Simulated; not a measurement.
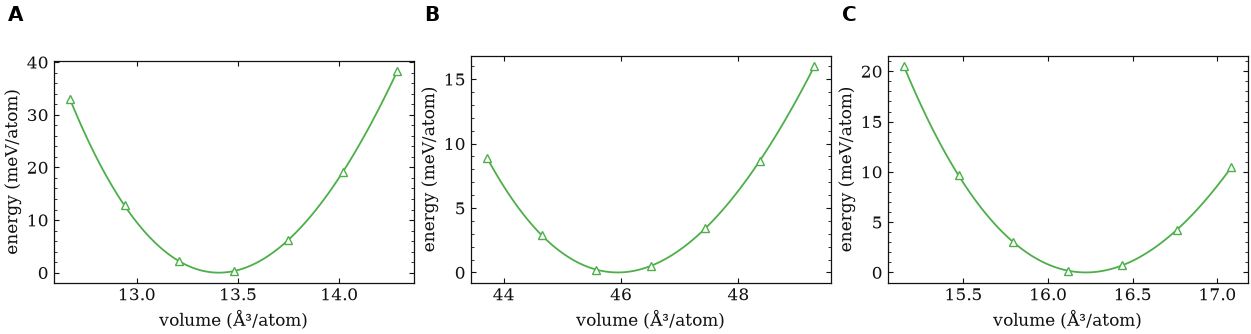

Each panel shows the energy against volume for one of these solids: Al, Im-3m (No. 229); CuCl₂, I4/mmm (No. 139); Si₂W, I4/mmm (No. 139).

How it was computed, with an electronic-structure code: all-electron LAPW DFT, no spin polarisation; energies at scaled volumes of the given cell, shape and fractions fixed, counted from the fit's minimum, third-order Birch-Murnaghan fit. Level: r2SCAN.

> Which panel belongs to which solid?

A is Si₂W (energy from 0.29 meV/atom to 38.32 meV/atom, V0 13.4 Å³/atom, B0 237 GPa); B is CuCl₂ (energy from 0.23 meV/atom to 16.01 meV/atom, V0 45.94 Å³/atom, B0 24 GPa); C is Al (energy from 0.18 meV/atom to 20.51 meV/atom, V0 16.22 Å³/atom, B0 81.1 GPa).

For CuCl₂, limits of the calculation: the atomic fractions, and in a volume scan the shape, are frozen while scaling, which makes layered, chain and framework solids too stiff.

For Si₂W, limits of the calculation: the atomic fractions, and in a volume scan the shape, are frozen while scaling, which makes layered, chain and framework solids too stiff.

Cost: 3 timed runs behind this (r2SCAN equation of state) needed 17 s to 6.1 min of wall time each, on 1 to 2 threads of AMD EPYC 7R43 (Zen 3) or AMD EPYC 9R45 (Zen 5). The hosts were shared, and the program was a development build.
